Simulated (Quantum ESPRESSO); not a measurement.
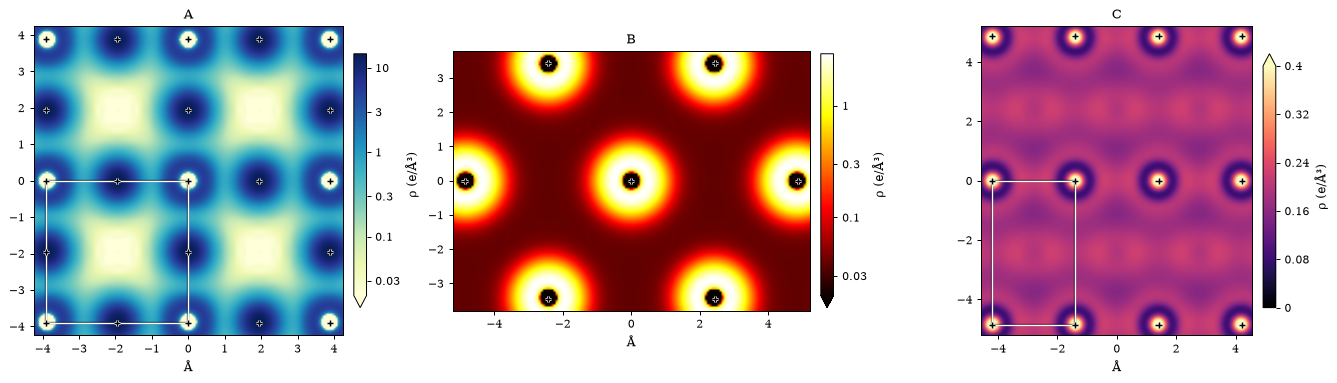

The valence charge density (pseudo) of 3 systems, each on a plane through atoms (crosses mark nuclei in the plane).

Theory: Quantum ESPRESSO 7.5, Kohn-Sham DFT of a periodic cell, PBE, SSSP 1.3 efficiency PBE.

System 1: Sr, the (011) plane of the conventional cell. Space group Im-3m.

```
CELL_PARAMETERS angstrom
4.87000 0.00000 0.00000
0.00000 4.87000 0.00000
0.00000 0.00000 4.87000
ATOMIC_POSITIONS crystal
Sr 0.00000 0.00000 0.00000
Sr 0.50000 0.50000 0.50000
```

System 2: Al, the (010) plane of the conventional cell. Space group P6₃/mmc; a cell that goes back to a database of computed crystals (as listed there, or changed since), not necessarily the ambient phase.

```
Al
1.0
     2.81246    0.00000    0.00000
    -1.40623    2.43566    0.00000
     0.00000    0.00000    4.86685
Al
2
Cartesian
  0.0000 1.6238 1.2167
  1.4062 0.8119 3.6501
```

System 3: TaF3, the (010) plane of the conventional cell. Space group Pm-3m; computed pressure about 26 GPa in this cell.

```yaml
crystal:
  lattice:
    - [3.90120, 0.00000, 0.00000]
    - [0.00000, 3.90120, 0.00000]
    - [0.00000, 0.00000, 3.90120]
  atoms:
    - { symbol: Ta, position: [0.00000, 0.00000, 0.00000] }
    - { symbol: F, position: [0.00000, 0.00000, 0.50000] }
    - { symbol: F, position: [0.00000, 0.50000, 0.00000] }
    - { symbol: F, position: [0.50000, 0.00000, 0.00000] }
```

Question: Match each panel to its system.

Answer: Panel A is system 3, TaF3: the plane holds Ta and F. Ta–F (1.95 Å): ρ at the midpoint is about 0.75 e/Å³. Panel B is system 1, Sr: the plane holds Sr. Sr–Sr (4.22 Å): the density is about 0.04 e/Å³ at the midpoint. Panel C is system 2, Al: the plane holds Al. Al–Al (2.81 Å): ρ at the midpoint is about 0.21 e/Å³.

Run times: 3 timed runs behind this (PBE single point) needed 12 to 31 s of wall time each, on one thread of various AMD EPYC, Arm Neoverse and Intel Xeon processors. The hosts were shared, so the times are rough.
